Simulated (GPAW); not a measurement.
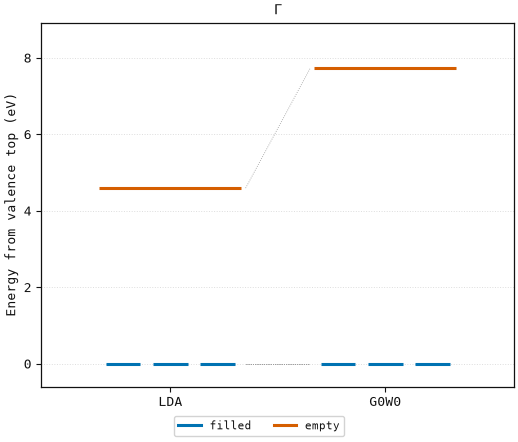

Levels at Γ in LDA and in G0W0, each set counted from its own valence top. Degenerate partners of corrected states are drawn at the same energy.

System: rocksalt RbCl, space group Fm-3m, 2 atoms in the primitive cell; cubic a = 6.548 Å. Starting point: LDA, the program's PAW data sets (release 1.2.1) made for this functional, no spin polarisation, no spin-orbit coupling, 3×3×3 k mesh, 500 eV cutoff, Fermi-Dirac smearing of 0.001 eV (GPAW 26.7.0). Many-body step: G0W0 with response cutoff 150 eV, frequency model plasmon pole and response bands 292, extrapolated in the response cutoff.

By how much does the gap open?

Over the k points that were corrected, the smallest gap goes from 4.59 eV in LDA (direct at Γ) to 7.72 eV in G0W0 (direct at Γ), a change of +3.13 eV (+68 %).

What are the quasiparticle weights at the band edges?

The quasiparticle weight (renormalisation factor) lies between 0.78 and 0.88 for the top filled and first empty levels.

| k point | LDA direct gap (eV) | G0W0 direct gap (eV) |
| --- | --- | --- |
| Γ | 4.59 | 7.72 |

The k mesh is coarse (spacing up to 0.55 Å⁻¹), so the values aren't converged. The quasiparticle gap is taken among the few k points that were corrected. The long-wavelength limit can be off by a per cent or two. The mesh is finite, so these values aren't fully converged.

Run time: the GPAW run behind this (2 atoms in its input) took 2.5 min of wall time on one thread of Arm Neoverse V1. The host was shared with other jobs.
